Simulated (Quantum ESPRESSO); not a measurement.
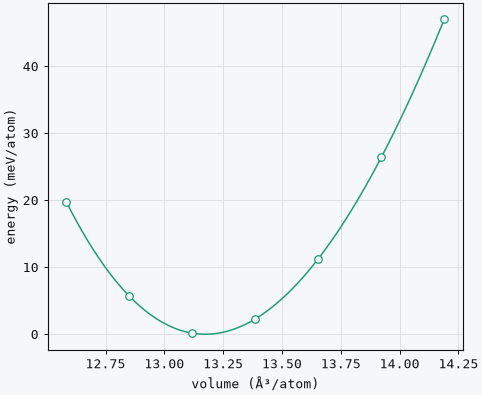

Plotted: energy against volume for AlRu, space group Pm-3m (No. 221).

Structure:
```yaml
crystal:
  lattice:
    - [2.99160, 0.00000, 0.00000]
    - [0.00000, 2.99160, 0.00000]
    - [0.00000, 0.00000, 2.99160]
  atoms:
    - { symbol: Ru, position: [0.50000, 0.50000, 0.50000] }
    - { symbol: Al, position: [0.00000, 0.00000, 0.00000] }
```

Method: plane-wave DFT, no spin polarisation; energies at scaled volumes of the given cell, shape and fractions fixed, counted from the fit's minimum, third-order Birch-Murnaghan fit (Quantum ESPRESSO 7.5). Level: PBEsol.

- k mesh: 9×9×9
- occupations: Fermi–Dirac
- smearing width: 0.05 eV
- potentials: GBRV 1.5 PBEsol
- wave cutoff: 612.3 eV
- density cutoff: 4898 eV

From this curve and the settings, what does the calculation give for the pressure at the same points?

The pressure falls from 11.11 GPa at volume 12.58 Å³/atom to −13.92 GPa at 14.19 Å³/atom, and changes sign near 13.17 Å³/atom.

```csv
volume (Å³/atom),pressure (GPa)
12.58,11.11
12.85,5.72
13.12,0.88
13.39,-3.45
13.65,-7.33
13.92,-10.81
14.19,-13.92
```

Time and hardware: the PBEsol equation of state behind this (2 atoms in its input) took 40 s on 2 MPI ranks of Arm Neoverse V1. Launch command: `OMP_NUM_THREADS=1 mpirun -n 2 pw.x -nk 2 -in pw.in > pw.out`. The host was shared with other jobs, which can slow a run.
